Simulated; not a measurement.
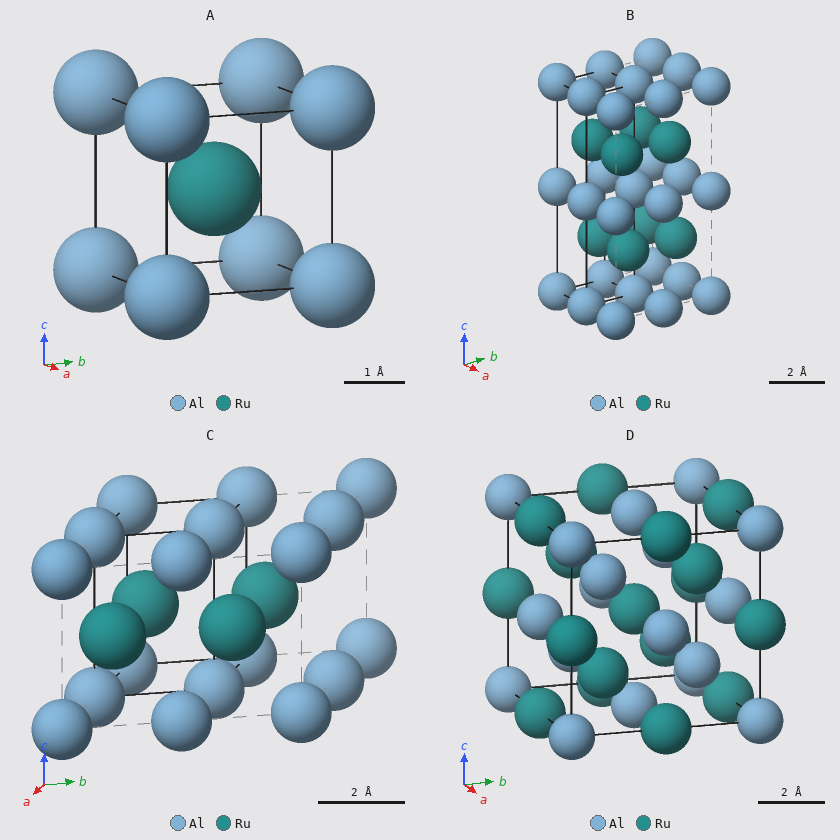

Four structures of AlRu, each relaxed to rest (conventional cells in solid outline, small ones repeated, each panel with its own scale). Method: DFT PBE, scalar-relativistic, plane waves, PAW, without spin polarisation.

### What are the structures shown?

A: caesium chloride (CsCl, B2) type, Pm-3m; B: nickel arsenide (NiAs) type, P6_3/mmc; C: 2 atoms a cell on a primitive hexagonal lattice, P-6m2; D: 16 atoms a cell on a face-centred cubic lattice, Fd-3m.

### Which of these is lowest in energy, and how far above it do the others lie?

A, then C (+174 meV/atom), B (+274 meV/atom) and D (+485 meV/atom), energies at zero smearing.

### Collect the results in a table.

| panel | structure | E − E(lowest) (meV/atom) | volume (Å³/atom) | gap (eV) |
| --- | --- | --- | --- | --- |
| A | Pm-3m | 0 | 13.5 | metal |
| C | P-6m2 | 174 | 14.1 | metal |
| B | P6_3/mmc | 274 | 14.2 | metal |
| D | Fd-3m | 485 | 14.2 | metal |

Some of these may be structure types tried for this composition rather than known phases, and the most stable form need not be among them. Gaps are taken on the k-mesh, the band path or extra points of each run.

Wall times: PBE single point (2 atoms), 1.8 s on 8 threads; PBE cell relaxation (3 runs, 2 to 4 atoms), 28 to 79 s each on one thread. They ran on various Intel Xeon processors. The times give a sense of scale, and aren't a controlled comparison. The hosts were shared with other jobs. The program was a development build.
